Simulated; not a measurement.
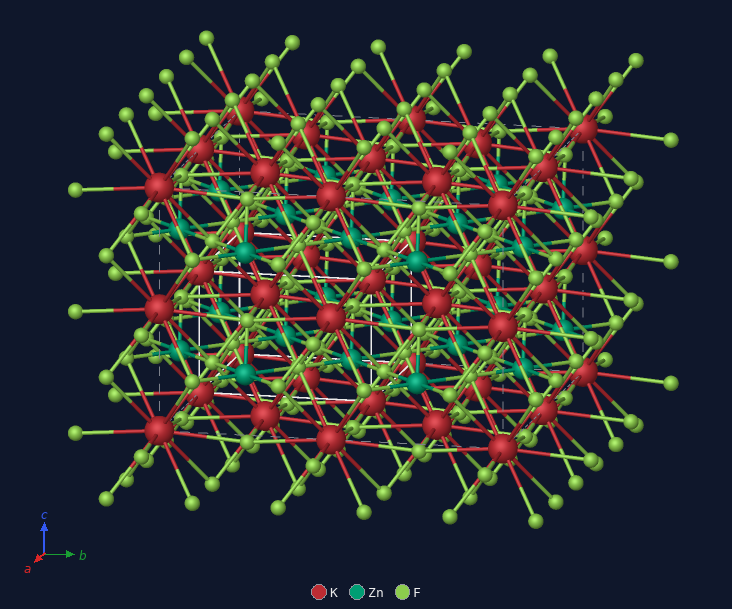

The image is a ball-and-stick drawing of a crystal, viewed slightly off an axis. Solid lines give the conventional unit cell, repeated here 2×2×2 times. Some neighbours outside the box are added. Cell: a = 5.728 Å, b = 5.728 Å, c = 4.050 Å, α = 90.00°, β = 90.00°, γ = 90.00°.

The stoichiometry is KZnF$_{3}$. The symmetry is that of Cm (No. 8), on a base-centred monoclinic lattice. With Z = 2, the cell contains 2 K, 2 Zn, 6 F. The numbers of neighbours within bonding distance are K 12, Zn 5 and F 5 to 6 (mean 5.7).

Its origin is a structure as deposited in the Crystallography Open Database. The cell was then strained or its atoms displaced on purpose. It was run through an electronic-structure code as a DFT input.

At this level of theory the cell isn't at rest (force components up to 3.9 eV/Å), so its distances can differ from those at equilibrium, the more so the softer the solid.

The LDA single point behind this (5 atoms in its input) took 6.8 s (wall time) on one thread (processor not recorded). Command: `dft run input.yaml --threads 1 --pin off --max-ram 1228MiB --backend cpu --events-out ev --progress --plain --runs-dir out`. The program was a development build.
